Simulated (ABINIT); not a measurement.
# Run report: AlCu, positron calculation (part 1 of 2)

System: AlCu (2 atoms in the cell).
Method: Kohn-Sham DFT of a periodic cell, LDA, JTH PAW LDA v2.0, no spin polarisation (ABINIT 10.8.3).

The structure derives from a Materials Project entry. Some settings of this run were made unusual or wrong on purpose.

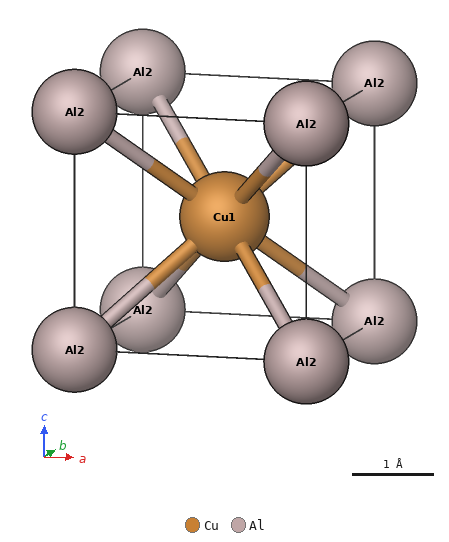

The structure as given in the input (ball-and-stick view of the cell of the calculation, seen slightly off an axis; atoms are numbered from 1 in the order of the input). An atom can appear more than once, as a periodic image.

## Input file
```
ndtset 2

pp_dirpath "./"
pseudos "Cu.LDA_PW-JTH.xml, Al.LDA_PW-JTH.xml"

acell 3*1.0 Angstrom
rprim
     2.9975090000     0.0000000000     0.0000000000
     0.0000000000     2.9975090000     0.0000000000
     0.0000000000     0.0000000000     2.9975090000
ntypat 2
znucl 29 13
natom 2
typat 1 2
xred
            1/2            1/2            1/2
            0.0            0.0            0.0

ecut 22.0
pawecutdg 44.0

ixc 7

nstep 75

iomode 3
prteig 0
prtebands 0
prtwf 0

kptopt1 1
ngkpt1 6 6 6
nshiftk1 1
shiftk1 0.0 0.0 0.0
nband1 15
occopt1 4
tsmear1 0.00367493
tolvrs1 1.0e-10
prtden1 1

positron2 1
ixcpositron2 1
getden2 1
kptopt2 0
nkpt2 1
kpt2 0.0 0.0 0.0
nband2 8
occopt2 1
posocc2 1.0
toldfe2 1.0e-7
nline2 10
nnsclo2 2
optforces2 0
optstress2 0
prtden2 0
```

Machine: 1 thread of Arm Neoverse V2, 112 GiB of memory available, shared host.

Run as:
```bash
abinit run.abi > log 2>&1
```

## The program's output
```
.Version 10.8.3 of ABINIT
 DATASET    1 : space group Pm -3 m (#221); Bravais cP (primitive cubic)
================================================================================
 Values of the parameters that define the memory need for DATASET  1.
     intxc =       0    ionmov =       0      iscf =      17    lmnmax =      18
     lnmax =       6     mgfft =      24  mpssoang =       3    mqgrid =    3001
     natom =       2  nloc_mem =       2    nspden =       1   nspinor =       1
    nsppol =       1      nsym =      48    n1xccc =       1    ntypat =       2
    occopt =       4   xclevel =       1
       mpw =         922          nfft =       13824          nkpt =          20
 PAW method is used; the additional fine FFT grid is defined by:
   mgfftf=        36    nfftf =     46656
================================================================================
================================================================================

 DATASET    2 : space group Pm -3 m (#221); Bravais cP (primitive cubic)
================================================================================
 Values of the parameters that define the memory need for DATASET  2.
     intxc =       0    ionmov =       0      iscf =      17    lmnmax =      18
     lnmax =       6     mgfft =      24  mpssoang =       3    mqgrid =    3001
     natom =       2  nloc_mem =       2    nspden =       1   nspinor =       1
    nsppol =       1      nsym =      48    n1xccc =       1    ntypat =       2
    occopt =       1   xclevel =       1
       mpw =         448          nfft =       13824          nkpt =           1
 PAW method is used; the additional fine FFT grid is defined by:
   mgfftf=        36    nfftf =     46656
================================================================================
================================================================================

--------------------------------------------------------------------------------
------------- Echo of variables that govern the present computation ------------
--------------------------------------------------------------------------------
 -outvars: echo values of preprocessed input variables --------
            acell      1.8897261259E+00  1.8897261259E+00  1.8897261259E+00 Bohr
              amu      6.35460000E+01  2.69815390E+01
             ecut      2.20000000E+01 Hartree
           getden1          0
           getden2          1
              ixc           7
           jdtset        1    2
           kptopt1          1
           kptopt2          0
         kptrlatt        6    0    0      0    6    0      0    0    6
          kptrlen1     3.39868264E+01
          kptrlen2     3.00000000E+01
            natom           2
            nband1         15
            nband2          8
           ndtset           2
            ngfft          24      24      24
          ngfftdg          36      36      36
             nkpt1         20
             nkpt2          1
            nline1          4
            nline2         10
           nnsclo1          0
           nnsclo2          2
            nstep          75
             nsym          48
           ntypat           2
           occopt1          4
           occopt2          1
        optforces1          2
        optforces2          0
        optstress1          1
        optstress2          0
        pawecutdg      4.40000000E+01 Hartree
         positron1          0
         positron2          1
           prtden1          1
           prtden2          0
        prtebands           0
           prteig           0
            prtwf           0
            rprim      2.9975090000E+00  0.0000000000E+00  0.0000000000E+00
                       0.0000000000E+00  2.9975090000E+00  0.0000000000E+00
                       0.0000000000E+00  0.0000000000E+00  2.9975090000E+00
           shiftk1     0.00000000E+00  0.00000000E+00  0.00000000E+00
           shiftk2     5.00000000E-01  5.00000000E-01  5.00000000E-01
          spgroup         221
           toldfe1     0.00000000E+00 Hartree
           toldfe2     1.00000000E-07 Hartree
           tolvrs1     1.00000000E-10
           tolvrs2     0.00000000E+00
           tsmear1     3.67493000E-03 Hartree
           tsmear2     1.00000000E-02 Hartree
            typat      1  2
           useylm           1
           xangst      1.4987545000E+00  1.4987545000E+00  1.4987545000E+00
                       0.0000000000E+00  0.0000000000E+00  0.0000000000E+00
            xcart      2.8322355350E+00  2.8322355350E+00  2.8322355350E+00
                       0.0000000000E+00  0.0000000000E+00  0.0000000000E+00
             xred      5.0000000000E-01  5.0000000000E-01  5.0000000000E-01
                       0.0000000000E+00  0.0000000000E+00  0.0000000000E+00
            znucl       29.00000   13.00000

================================================================================

 chkinp: Checking input parameters for consistency, jdtset=   1.

 chkinp: Checking input parameters for consistency, jdtset=   2.

================================================================================
== DATASET  1 ==================================================================

--- !DatasetInfo
iteration_state: {dtset: 1, }
dimensions: {natom: 2, nkpt: 20, mband: 15, nsppol: 1, nspinor: 1, nspden: 1, mpw: 922, }
cutoff_energies: {ecut:  22.0, pawecutdg:  44.0, }
electrons: {nelect:   2.20000000E+01, charge:   0.00000000E+00, occopt:   4.00000000E+00, tsmear:   3.67493000E-03, }
meta: {optdriver: 0, ionmov: 0, optcell: 0, iscf: 17, paral_kgb: 0, }
...

 Exchange-correlation functional for the present dataset will be:
  LDA: Perdew-Wang 92 LSD fit to Ceperley-Alder data - ixc=7
  J.P.Perdew and Y.Wang, PRB 45, 13244 (1992)

 Real(R)+Recip(G) space primitive vectors, cartesian coordinates (Bohr,Bohr^-1):
 R(1)=  5.6644711  0.0000000  0.0000000  G(1)=  0.1765390  0.0000000  0.0000000
 R(2)=  0.0000000  5.6644711  0.0000000  G(2)=  0.0000000  0.1765390  0.0000000
 R(3)=  0.0000000  0.0000000  5.6644711  G(3)=  0.0000000  0.0000000  0.1765390
 Unit cell volume ucvol=  1.8175154E+02 bohr^3
 Angles (23,13,12)=  9.00000000E+01  9.00000000E+01  9.00000000E+01 degrees

 Coarse grid specifications (used for wave-functions):

 getcut: wavevector=  0.0000  0.0000  0.0000  ngfft=  24  24  24
         ecut(hartree)=     22.000   => boxcut(ratio)=   2.00667

 Fine grid specifications (used for densities):

 getcut: wavevector=  0.0000  0.0000  0.0000  ngfft=  36  36  36
         ecut(hartree)=     44.000   => boxcut(ratio)=   2.12839

--- Pseudopotential description ------------------------------------------------
- pspini: atom type   1  psp file is ./Cu.LDA_PW-JTH.xml
 Pseudopotential format is: paw10
 basis_size (lnmax)=  6 (lmn_size= 18), orbitals=   0   0   1   1   2   2
 Spheres core radius: rc_sph= 2.00090475
 Shapefunction is SIN type: shapef(r)=[sin(pi*r/rshp)/(pi*r/rshp)]**2
 Radius for shape functions =  1.80603571
 Compensation charge density is not taken into account in XC energy/potential

- pspini: atom type   2  psp file is ./Al.LDA_PW-JTH.xml
 Pseudopotential format is: paw10
 basis_size (lnmax)=  4 (lmn_size=  8), orbitals=   0   0   1   1
 Spheres core radius: rc_sph= 1.90363307
 Shapefunction is SIN type: shapef(r)=[sin(pi*r/rshp)/(pi*r/rshp)]**2
 Radius for shape functions =  1.60786206
 Compensation charge density is not taken into account in XC energy/potential

   6.98279160E+02                                ecore*ucvol(ha*bohr**3)
--------------------------------------------------------------------------------

================================================================================

--- !BeginCycle
iteration_state: {dtset: 1, }
solver: {iscf: 17, nstep: 75, nline: 4, wfoptalg: 10, }
tolerances: {tolvrs: 1.00E-10, }
...

     iter   Etot(hartree)      deltaE(h)  residm     nres2
 ETOT  1  -199.28728501287    -1.993E+02 3.723E+01 2.742E+01
 ETOT  2  -200.43364624242    -1.146E+00 4.341E-02 4.754E+01
 ETOT  3  -200.24535788948     1.883E-01 1.247E-01 7.141E-01
 ETOT  4  -200.24610916184    -7.513E-04 2.186E-01 7.040E-02
 ETOT  5  -200.24561007855     4.991E-04 1.168E-01 2.209E-02
 ETOT  6  -200.24553926190     7.082E-05 2.541E-03 5.313E-03
 ETOT  7  -200.24554368946    -4.428E-06 9.876E-04 4.656E-03
 ETOT  8  -200.24553386668     9.823E-06 2.005E-04 5.966E-05
 ETOT  9  -200.24553426824    -4.016E-07 8.923E-05 8.889E-05
 ETOT 10  -200.24553410245     1.658E-07 6.964E-05 1.984E-05
 ETOT 11  -200.24553404339     5.907E-08 1.726E-05 2.365E-07
 ETOT 12  -200.24553404612    -2.736E-09 3.426E-05 1.095E-06
 ETOT 13  -200.24553404375     2.374E-09 8.806E-06 2.678E-08
 ETOT 14  -200.24553404372     2.964E-11 1.797E-05 9.994E-09
 ETOT 15  -200.24553404369     2.467E-11 4.677E-06 4.487E-10
 ETOT 16  -200.24553404369     9.379E-13 9.418E-06 4.677E-10
 ETOT 17  -200.24553404369     2.842E-13 2.503E-06 1.761E-11

 At SCF step   17       nres2   =  1.76E-11 < tolvrs=  1.00E-10 =>converged.

 Cartesian components of stress tensor (hartree/bohr^3)
  sigma(1 1)=  2.93851463E-04  sigma(3 2)=  0.00000000E+00
  sigma(2 2)=  2.93851463E-04  sigma(3 1)=  0.00000000E+00
  sigma(3 3)=  2.93851463E-04  sigma(2 1)=  0.00000000E+00

--- !ResultsGS
iteration_state: {dtset: 1, }
comment   : Summary of ground state results
lattice_vectors:
- [  5.6644711,   0.0000000,   0.0000000, ]
- [  0.0000000,   5.6644711,   0.0000000, ]
- [  0.0000000,   0.0000000,   5.6644711, ]
lattice_lengths: [   5.66447,    5.66447,    5.66447, ]
lattice_angles: [ 90.000,  90.000,  90.000, ] # degrees, (23, 13, 12)
lattice_volume:   1.8175154E+02
convergence: {deltae:  2.842E-13, res2:  1.761E-11, residm:  2.503E-06, diffor: null, }
etotal    :  -2.00245534E+02
entropy   :   0.00000000E+00
fermie    :   3.44721592E-01
cartesian_stress_tensor: # hartree/bohr^3
- [  2.93851463E-04,   0.00000000E+00,   0.00000000E+00, ]
- [  0.00000000E+00,   2.93851463E-04,   0.00000000E+00, ]
- [  0.00000000E+00,   0.00000000E+00,   2.93851463E-04, ]
pressure_GPa:  -8.6454E+00
xred      :
- [  5.0000E-01,   5.0000E-01,   5.0000E-01, Cu]
- [  0.0000E+00,   0.0000E+00,   0.0000E+00, Al]
cartesian_forces: # hartree/bohr
- [ -0.00000000E+00,  -0.00000000E+00,  -0.00000000E+00, ]
- [ -0.00000000E+00,  -0.00000000E+00,  -0.00000000E+00, ]
force_length_stats: {min:   0.00000000E+00, max:   0.00000000E+00, mean:   0.00000000E+00, }
...

 Integrated electronic density in atomic spheres:
 ------------------------------------------------
 Atom  Sphere_radius  Integrated_density
    1        2.00090         17.39683878
    2        1.90363          0.75223731

================================================================================

 ----iterations are completed or convergence reached----

 Mean square residual over all n,k,spin=   12.537E-09; max=  25.031E-07
 reduced coordinates (array xred) for    2 atoms
       0.500000000000      0.500000000000      0.500000000000
       0.000000000000      0.000000000000      0.000000000000
 rms dE/dt=  0.0000E+00; max dE/dt=  0.0000E+00; dE/dt below (all hartree)
    1       0.000000000000      0.000000000000      0.000000000000
    2       0.000000000000      0.000000000000      0.000000000000

 cartesian coordinates (angstrom) at end:
    1      1.49875450000000     1.49875450000000     1.49875450000000
    2      0.00000000000000     0.00000000000000     0.00000000000000

 cartesian forces (hartree/bohr) at end:
    1     -0.00000000000000    -0.00000000000000    -0.00000000000000
    2     -0.00000000000000    -0.00000000000000    -0.00000000000000
 frms,max,avg= 0.0000000E+00 0.0000000E+00   0.000E+00  0.000E+00  0.000E+00 h/b
```
